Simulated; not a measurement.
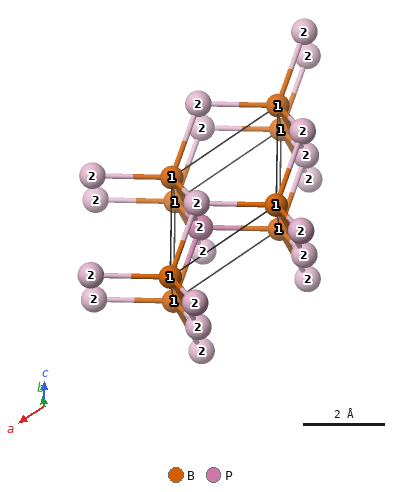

Fig. 1: The input geometry (ball-and-stick view of the reduced cell, seen at an oblique angle; neighbours outside the cell are drawn fainter; atoms are numbered from 1 in the order of the input). An atom can appear more than once, as a periodic image. Near neighbours in the periodic cell (some may lie outside the picture): B has 4 P at 1.98 Å; P has 4 B at 1.98 Å.

**Single-point calculation of BP**

System: BP (I-4m2, 2 atoms in the cell).
Method: DFT PBE, scalar-relativistic, plane waves, PAW, no spin polarisation.

The structure derives from an entry of the Crystallography Open Database. It belongs to a series of runs on one base structure; here: strain +0.0300 x Voigt [0, 1, 0, 0, 0, 0], atoms carried along. Figures and captions count atoms from 1; the log counts them from 0 in places.

The program's output
```
Engine: dft, aarch64-unknown-linux-gnu
Pseudopotentials: kind: paw
Pseudopotential: B, paw, valence charge 3, recommended cutoff 420 eV (normal), B.paw
Pseudopotential: P, paw, valence charge 5, recommended cutoff 420 eV (normal), P.paw
Functional definition: PBE
  parameter kappa = 0.804
  parameter beta = 0.06672455060314922
  exchange = pbe_x(kappa = kappa, mu = beta*pi^2/3)
  correlation = pbe_c(beta = beta)
Crystal: 2 atoms, lattice volume = 24.064 Å³
Basis set: ecut = 420 eV, 475 PW (Γ), exchange–correlation on 48×48×48 points (8 copies of the dense FFT grid, shifted against one another)
Bands: 8, of which v1, the nominal top of the filled ones, is band 4 counted from 1 (3 counted from 0)
Symmetry: 8 space group operations
Space group: I-4m2 (ITA 119), of the structure as read, at distance tolerance 2.9e-5 Å
k-points: 102 of 1000 (time reversal used)
Non-local potential: B, projectors of the file, l = 0: 2, l = 1: 2, l = 2: 1
Non-local potential: P, projectors of the file, l = 0: 2, l = 1: 2, l = 2: 2
PAW form: soft (Blöchl's): semilocal exchange-correlation on the pseudo side does not see the compensation charge
PAW one-centre angular grid: B, 110 points (default); XC on 64 Gauss nodes
PAW one-centre angular grid: P, 110 points (default); XC on 64 Gauss nodes
Initial density: superposition of atomic densities (neutral atoms: chi_scale 0, normalization atom), corrected by the library's trained network
Initial wavefunctions: pseudopotential atomic-orbital guess
Functional: x = pbe(κ = 0.804, μ = 0.2195149727645171), c = pbe(β = 0.06672455060314922)
SCF iter   1: F=—  HF=-912.429196 eV  |F-HF|=—  |Δ(HF+E_count)|=         —  Δρ=1.54e-3  dr2=5.39e-4  ethr=1.77e-3  ⟨swp⟩=6.1  Hψ=7590  notcnv=0
preconditioner: auto → none  [insulator: Δε(μ)=1.060 eV  Ē_g=12.575 eV  σ=0.050 eV  W_gap=1.00  n_scr=0 (ndim 8)  ℏωp=21.4 eV  f_vac=0.000  D(μ)=0.00/eV (n_scr^D=0)  ε∞_Penn≈3.9]
SCF iter   2: F=—  HF=-912.429303 eV  |F-HF|=—  |Δ(HF+E_count)|=   1.07e-4  Δρ=9.09e-4  dr2=2.10e-4  ethr=6.74e-6  ⟨swp⟩=2.2  Hψ=2090  notcnv=0
SCF iter   3: F=—  HF=-912.429255 eV  |F-HF|=—  |Δ(HF+E_count)|=   4.78e-5  Δρ=4.13e-4  dr2=2.19e-5  ethr=2.62e-6  ⟨swp⟩=2.0  Hψ=1144  notcnv=0
SCF iter   4: F=—  HF=-912.429276 eV  |F-HF|=—  |Δ(HF+E_count)|=   2.05e-5  Δρ=1.54e-4  dr2=7.40e-6  ethr=2.74e-7  ⟨swp⟩=2.0  Hψ=1221  notcnv=0
SCF iter   5: F=—  HF=-912.429274 eV  |F-HF|=—  |Δ(HF+E_count)|=   1.87e-6  Δρ=5.27e-5  dr2=8.69e-7  ethr=9.25e-8  ⟨swp⟩=1.9  Hψ=1079  notcnv=0
SCF iter   6: F=-912.429274 eV  HF=-912.429274 eV  |F-HF|=5.07e-8  |Δ(HF+E_count)|=   2.30e-7  Δρ=1.49e-5  dr2=6.96e-8  ethr=1.25e-9  ⟨swp⟩=7.4  Hψ=6095  notcnv=0
SCF 1 converged in 6 iterations: F = -912.429274 eV  dr2 = 6.96e-8
  greatest PAW one-centre occupation: 0.773 electrons in one spin orbital (limit 2), on the P atom at site 1 (counted from 0), in its partial waves of l = 0
```

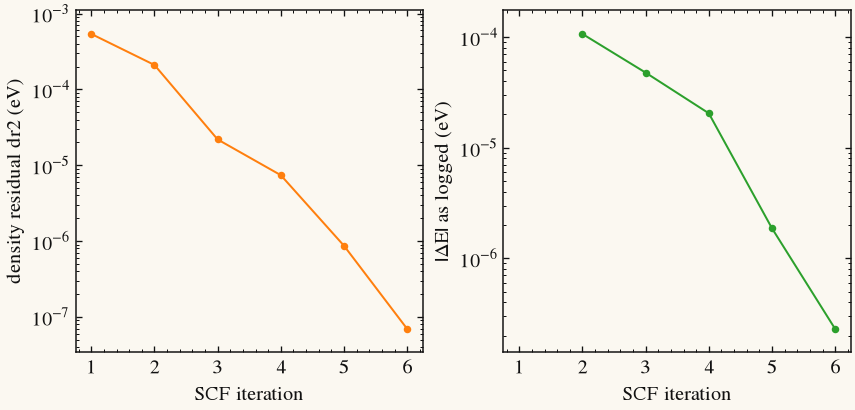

Fig. 2: Convergence of the self-consistent field: density residual dr2 and size of the energy change against the SCF iteration. The residual falls at every step.

```
SCF converged after 6 iterations
Free energy (F): -912.429274 eV
Harris-Foulkes:  -912.429274 eV  (|F-HF|=5.07e-8)
Internal energy: -912.429274 eV  (E = F + TS)
E sigma→0 (E₀):  -912.429274 eV
Fermi energy:    9.495940 eV
--- Per-component energies (eV) ---
  E_band       = 19.921428
  E_kinetic    = 120.234111
  E_local      = -69.936040  (includes V_loc(G=0)·N_el)
  E_nonlocal   = 44.843303
  E_hartree    = 17.403181
  E_xc         = -94.360484
  E_vxc        = -99.882583  (∫ρ·V_xc dr)
  E_paw        = -647.887538  (= ΣΔE_a)
  E_vpaw       = -10.144072  (= ΣTr[D̂ρ^β])
  E_aug_tail   = 0.000000  (compensation charges beyond the density's cutoff)
  E_ewald      = -282.725806
  E_smearing   = -0.000000  (= −TS)
  E_closure    = 0.000000  (closes the sum)
  Σ components = -912.429274   (vs F -912.429274, Δ=0.00e0)
--- Forces (eV/Å), atoms counted from 1 ---
  atom   1  B     -0.00000000     0.00000000     0.00000000
  atom   2  P      0.00000000     0.00000000    -0.00000000
  max |Σ_I F_I| component: 1.67e-16 eV/Å
--- Stress (GPa, compression-positive) ---
       -0.851078      -0.000000       0.000000
        0.000000      -8.867392       0.000000
        0.000000       0.000000      -0.851078
  P = ⅓ Tr σ = -3.5232 GPa (-35.232 kbar)
--- Band table (eV; the first three rows and the last of 102) ---
  k-point 0: bands = ["-6.3296", "8.6696", "8.9652", "8.9652", "12.1780", "12.1780", "12.3427", "15.7767"]
  k-point 1: bands = ["-6.1538", "7.5750", "8.4851", "8.6885", "12.5280", "12.5807", "12.7783", "16.3292"]
  k-point 2: bands = ["-5.6336", "5.2898", "7.9039", "8.1672", "12.7067", "13.3257", "13.3942", "17.5864"]
  k-point 101: bands = ["-1.8131", "0.2672", "5.0619", "5.0619", "10.4756", "10.8270", "20.6744", "20.6744"]
```

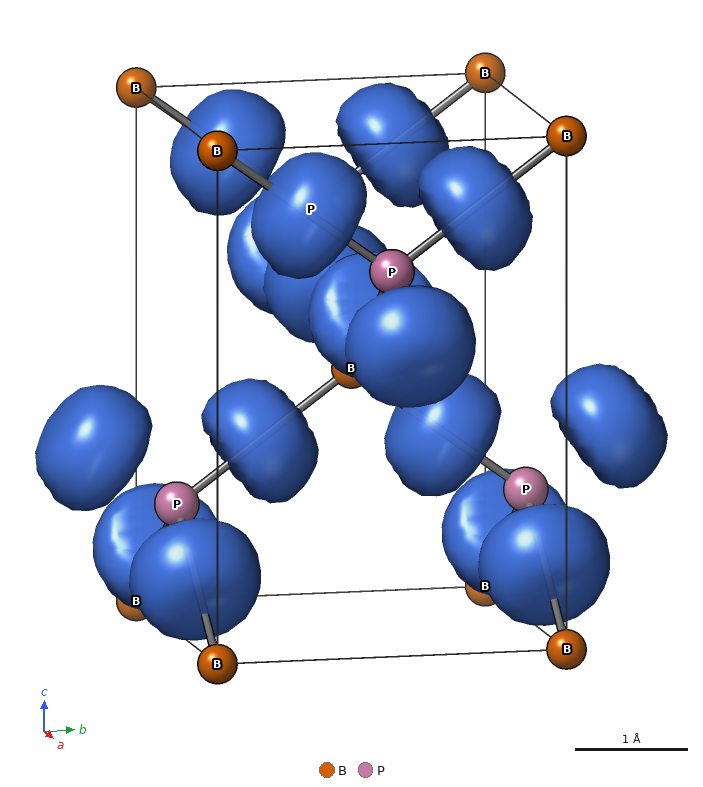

Fig. 3: Isosurface of the ELF at 0.8 (blue), seen slightly off an axis. Core shells and regions of very low density are left out. Sticks mark near contacts. The outline is the cell set on symmetry axes. Profiles from the grid: B–P (1.98 Å): the ELF peaks at about 0.95 between the atoms (localised, shared-pair bonding). The plotted fields are those of the smooth pseudo-waves, so they aren't physical inside the PAW spheres.

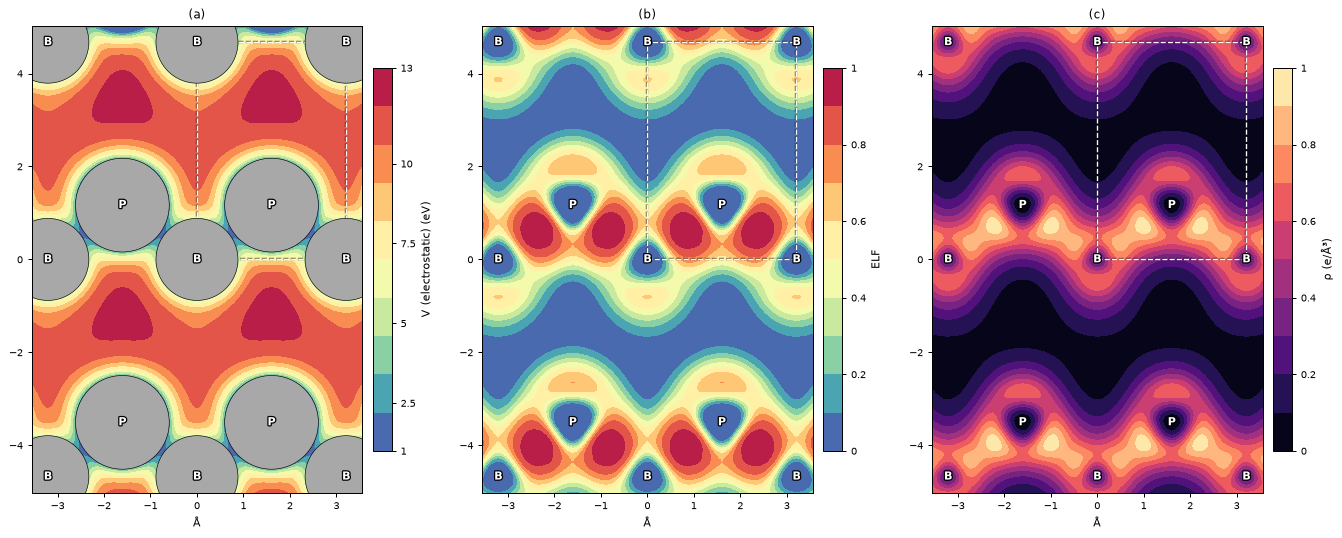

Fig. 4: (a) electrostatic potential energy of an electron; (b) ELF; (c) valence pseudo-density on the (010) plane of the conventional cell. Grey discs, where drawn, cover atomic cores. The section cuts through B and P sites. B–P (1.98 Å): ρ is about 0.87 e/Å³ halfway; the ELF peaks at about 0.95 between the atoms (a covalent bond). Away from the nuclei the density in this plane falls to 0.04 e/Å³ at its lowest. Outside the cores the potential energy rises away from the atoms and is highest about 2.0 Å from the nearest atoms; outside the discs it spans about 11 eV, and its zero is arbitrary.

This output came from the following input.

Input file
```yaml
crystal:
  lattice:
    - [0.0, 2.33707, 2.269]
    - [2.269, 0.0, 2.269]
    - [2.269, 2.33707, 0.0]
  atoms:
    - { symbol: B, position: [0.0, 0.0, 0.0] }
    - { symbol: P, position: [0.75, 0.75, 0.75] }
basis:
  ecutwfc: 420
kpoints:
  mp_grid: { grid: [10, 10, 10] }
hamiltonian:
  xc: pbe
scf:
  occupations: { method: gaussian, width: 0.05 }
output:
  forces: true
  stress: true
  eigenvalues: true
  write_density: true
  write_potential: true
  elf: true
  volumetric_format: npy
```

Run as:
```bash
dft run input.yaml --threads 1 --pin off --max-ram 2560MiB --backend cpu --events-out ev --progress --plain --runs-dir out
```

Summary

| quantity | value |
| --- | --- |
| outcome | converged |
| space group (tolerance 0.01 Å) | I-4m2 (119) |
| electrons treated | 8 |
| free energy | −912.4293 eV |
| Fermi energy | 9.496 eV |
| gap on the k-point mesh | 1.06 eV |
| pressure | −3.52 GPa |
| largest force (length of the vector) | under 0.001 eV/Å |
| hardware | 1 thread of Arm Neoverse V1, 24 GiB of memory available, shared host |
| wall time | 3.5 s |
| peak memory | 0.29 GiB |
